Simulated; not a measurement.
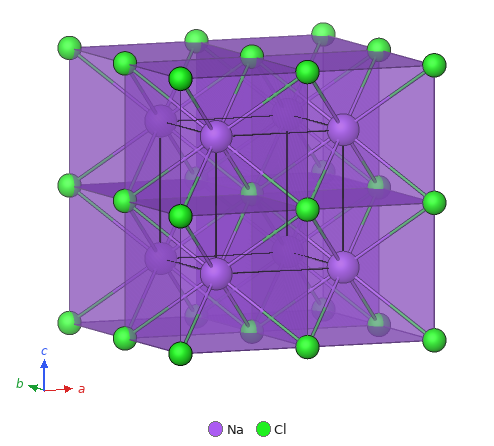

Figure: polyhedral view slightly off an axis. Thin lines show the simulation cell, with boundary atoms drawn in all their periodic places. Some neighbours outside the box are added.

Input used:
```yaml
crystal:
  lattice:
    - [3.5549329814, 0.0, 0.0]
    - [0.0, 3.5549329814, 0.0]
    - [0.0, 0.0, 3.5549329814]
  atoms:
    - { symbol: Na, position: [0.0, 0.0, 0.0] }
    - { symbol: Cl, position: [0.5, 0.5, 0.5] }
basis:
  ecutwfc: 420
kpoints:
  mp_grid: { grid: [6, 6, 6] }
hamiltonian:
  xc: pbesol
scf:
  occupations: { method: gaussian, width: 0.02 }
output:
  forces: true
  stress: true
  eigenvalues: true
  write_density: true
  write_potential: true
  elf: true
  volumetric_format: npy
```
Run as:
```sh
dft run input.yaml --threads 1 --pin off --max-ram 1331MiB --backend cpu --events-out ev --progress --plain --runs-dir out
```

Run with DFT PBEsol, scalar-relativistic, plane waves, PAW and these settings: a kinetic-energy cutoff of 420 eV, k-grid 6×6×6, Gaussian smearing of 0.02 eV, no spin polarisation.

What is the band gap, if any?

An insulator at this level, with a gap of 3.70 eV on the k-mesh (the true edges may lie between mesh points, so the gap can be somewhat smaller).

Under what pressure is the structure?

The computed pressure is -2.1 GPa (stretched: it would shrink).

It goes back to a structure listed in the Materials Project. The cell was then strained or its atoms displaced on purpose. An electronic-structure calculation with the program was run on it.

Time and hardware: the PBEsol single point behind this (2 atoms in its input) needed 3.2 s of wall time on one thread (processor not recorded). The program was a development build.
